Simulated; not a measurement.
NbN: several calculations on one system

### Relaxation

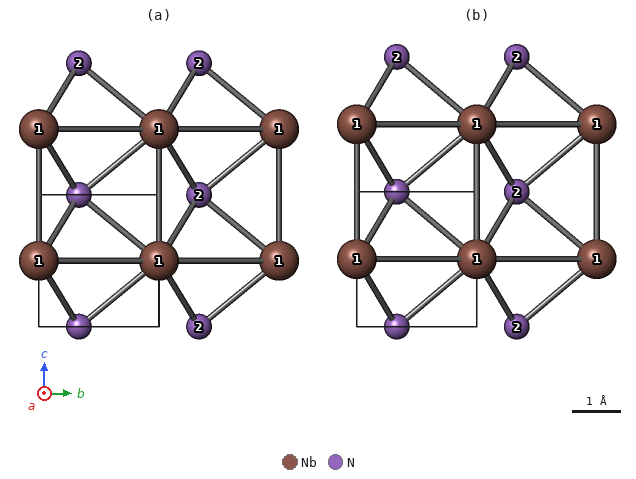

The structure of a crystal of NbN (set up in P-6m2) (coarse preliminary run) before (left) and after (right) a relaxation, at one scale.

The picture is a ball-and-stick view of the cell of the calculation, repeated 1 × 2 × 2 with one cell outlined, seen along the a axis.

Theory: DFT PBEsol, scalar-relativistic, plane waves, PAW. Settings: plane-wave cutoff 420 eV; k-point mesh 9 × 9 × 8; occupations gaussian; smearing width 0.1 eV; no spin polarisation; cell and atoms relaxed; force threshold 0.05 eV/Å; at most 80 steps.

Describe what moved and what it gained.

Over 2 accepted moves (4 points after the start) the energy falls by 30.4 meV per cell of the calculation. All forces vanish by symmetry, so only the cell relaxes. Pressure: 8.06 GPa at the start and 0.09 GPa at the end. The line search rejected the trial step at point 1 of the run, counted from 0. At 1 point the geometry stayed and the basis and grid were re-selected for the new cell (energy shift of 1.4 meV per cell of the calculation at most each time). The atoms keep their places relative to the cell (all moves are under 0.005 Å). The drawn cell changes as follows: a = b 2.940 → 2.934 Å (−0.2 %), c 2.790 → 2.858 Å (+2.4 %); the volume changes by +2.0 %. Some distances before and after: Nb1–Nb1 2.790 → 2.858 Å, Nb1–N2 2.197 → 2.216 Å, Nb1–Nb1 (another image) 2.940 → 2.934 Å. The space group stays P-6m2 (No. 187).

### Relaxation

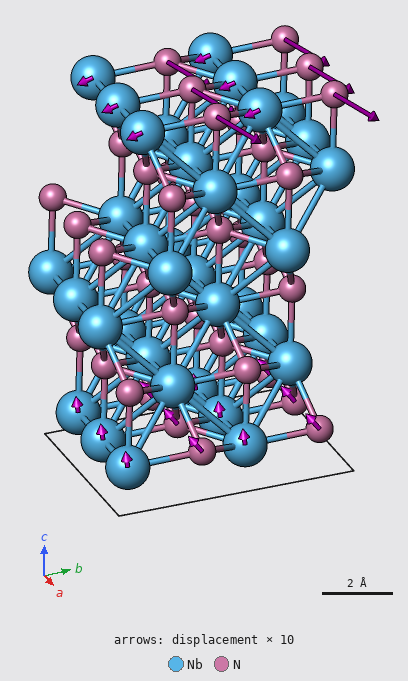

This is a relaxation of a slab of composition NbN (cut from the P-6m2 phase). The starting structure is drawn; purple arrows show the displacements, magnified 10 times.

A ball-and-stick model of the 3 × 2 repeat of the cell, outlined in the plane, without the vacuum, seen slightly off an axis.

Case: (1 0 1) slab, atoms relaxed. The slab is the (1 0 1) face of NbN.

These are results of DFT PBEsol, scalar-relativistic, plane waves, PAW, not measurements.

The input:
```yaml
crystal:
  lattice:
    - [2.9349692557, 0.0, 0.0]
    - [-1.4674846279, 3.8236622628, 0.0]
    - [0.0, 0.0, 24.8108458585]
  atoms:
    - { symbol: Nb, position: [0.581413801, 0.162827602, 0.3022871547] }
    - { symbol: "N", position: [0.8682375567, 0.7364751133, 0.3150428221] }
    - { symbol: Nb, position: [0.302356335, 0.60471267, 0.3788211593] }
    - { symbol: "N", position: [0.5891800907, 0.1783601813, 0.3915768268] }
    - { symbol: Nb, position: [0.023298869, 0.046597738, 0.455355164] }
    - { symbol: "N", position: [0.3101226247, 0.6202452493, 0.4681108314] }
    - { symbol: Nb, position: [0.744241403, 0.488482806, 0.5318891686] }
    - { symbol: "N", position: [0.0310651587, 0.0621303173, 0.544644836] }
    - { symbol: Nb, position: [0.465183937, 0.930367874, 0.6084231732] }
    - { symbol: "N", position: [0.7520076927, 0.5040153854, 0.6211788407] }
    - { symbol: Nb, position: [0.186126471, 0.372252942, 0.6849571779] }
    - { symbol: "N", position: [0.4729502267, 0.9459004534, 0.6977128453] }
basis:
  ecutwfc: 420
kpoints:
  mp_grid: { grid: [13, 9, 1] }
hamiltonian:
  xc: pbesol
scf:
  occupations: { method: gaussian, width: 0.1 }
output:
  forces: true
  eigenvalues: true
relax:
  adjacent_minimum: "off"
  f_tol: 0.02
  max_steps: 60
efield:
  axis: 3
  dipole_correction: true
```

### Describe the change and its energy.

The largest move relative to the layer's centre is that of N12, 0.16 Å at 56° to the normal (−c side). By element the largest moves are N 0.16 Å, Nb 0.05 Å. The lattice vectors keep their values. Near-neighbour distances that change, for instance: Nb11–N12 2.216 → 2.389 Å, Nb11–N12 (another image) 2.216 → 2.076 Å, Nb9–N12 2.216 → 2.120 Å, Nb1–N4 2.216 → 2.146 Å. Bond angles that change, for instance: Nb11–N12–Nb11 82.9° → 90.0°, Nb9–N12–Nb11 82.9° → 86.8°, Nb11–N12–Nb11 135.0° → 132.9°. The energy falls by 0.255 eV per cell of the calculation in 4 accepted moves (5 points after the start). The largest force component goes from 1.4 to 0.012 eV/Å. 1 step only repeated the SCF at the same geometry.

### A change

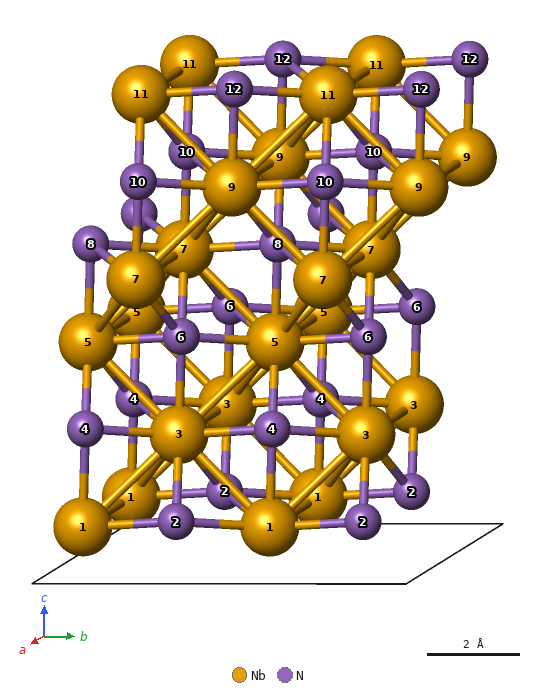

This is a (1 0 1) slab of NbN as cut from the relaxed bulk. Style: ball-and-stick. Shown: the 2 × 2 repeat of the cell, outlined in the plane, without the vacuum, slightly off an axis.

All numbers below come from DFT PBEsol, scalar-relativistic, plane waves, PAW. Settings: plane-wave cutoff 420 eV; occupations gaussian; smearing width 0.1 eV; no spin polarisation. The k-mesh is chosen for each cell (13×9×18, 13×9×1).

Change: The atoms of the slab are relaxed at the bulk's in-plane cell.

Input file:

The input is the one shown above.

> What is the effect?

The surface energy (mean of the two faces) falls from 3.29 to 3.11 J/m². The top spacing, between the N and Nb planes, goes from 0.32 to 0.25 Å (−22.0 %), the bottom one (Nb to N) from 0.32 to 0.32 Å (0.0 %). The cell doesn't change. The largest move relative to the layer's centre is that of N12, 0.16 Å at 56° to the normal (−c side). Largest moves by element: N 0.16 Å, Nb 0.05 Å. Some distances before and after: N–Nb 2.216 → 2.075 to 2.389 Å, Nb–Nb 2.935 → 2.882 to 2.949 Å, Nb–Nb 2.857 → 2.824 to 2.875 Å.

Drawn alike, the variant:

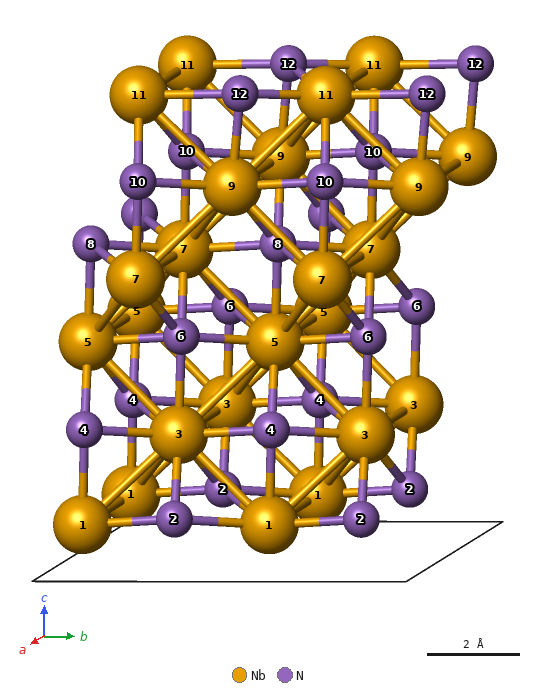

Wall times, where recorded: PBEsol cell relaxation (2 atoms), 11 s; PBEsol single point (2 runs, 2 to 12 atoms), 19 s to 2.4 min each; PBEsol relaxation (12 atoms), 13 min. They ran on one thread (processor not recorded). This isn't a like-for-like benchmark. The program was a development build.
